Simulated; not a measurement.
System: AgCl.

```
Ag Cl
1.0
     3.91668   -3.92125    0.19365
     3.91668    3.92125    0.19365
    -0.27301    0.00000    5.53753
Ag Cl
4 4
Direct
  0.00003 0.00003 0.50000
  0.50003 0.50003 0.50000
  0.49997 0.99997 0.00000
  0.99997 0.49997 0.00000
  0.50002 0.00002 0.50000
  0.00002 0.50002 0.50000
  0.99998 0.99998 0.00000
  0.49998 0.49998 0.00000
```

Space group Fm-3m (the run itself found P21/m); a cell that goes back to a database of computed crystals (as listed there, or changed since), not necessarily the ambient phase; started from the database structure prototype, which need not be the ambient phase.

Method: DFT, HSE06, plane waves, PAW.

**Predict the valence pseudo-density and electron localisation function between the atoms.**

Ag–Cl (2.77 Å): ρ is about 0.22 e/Å³ halfway; the ELF peaks at about 0.85 in the valence shell of Cl, 0.8 Å from its nucleus, and drops to about 0.10 between the two atoms; no shared electron pair shows on this line.

**Metal or insulator at this level of theory?**

It is gapped, with a Kohn–Sham gap of 2.4 eV on the k-point mesh, an upper bound to the gap of this method.

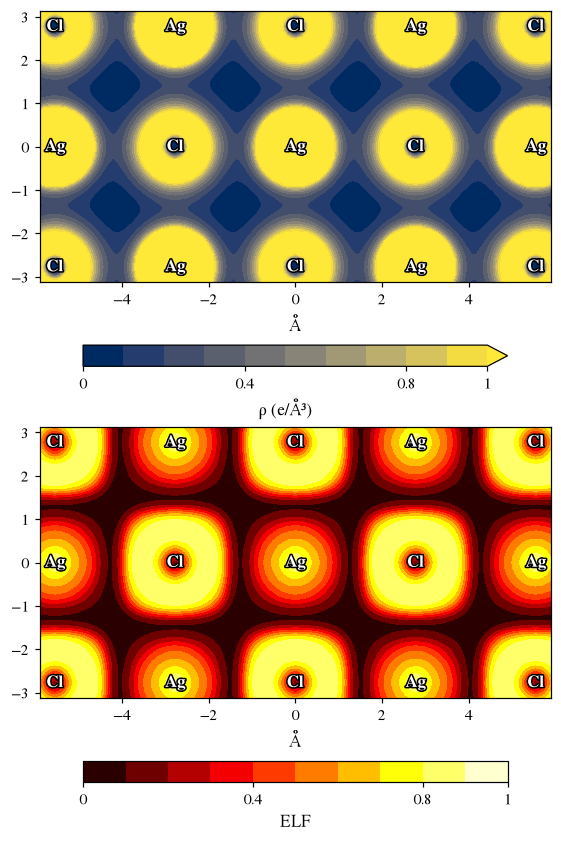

Computed valence pseudo-density and electron localisation function on the (100) plane of the conventional cell, in this order. 

Run time: the HSE06 single point behind this (4 atoms in its input) took 75 s (wall time) on 4 threads of Arm Neoverse V1, with a peak memory of 1.8 GiB. The command was `dft run input.yaml --threads 4 --pin off --max-ram 4608MiB --backend cpu --events-out ev --progress --plain --runs-dir out`. The host was shared, and the program was a development build.
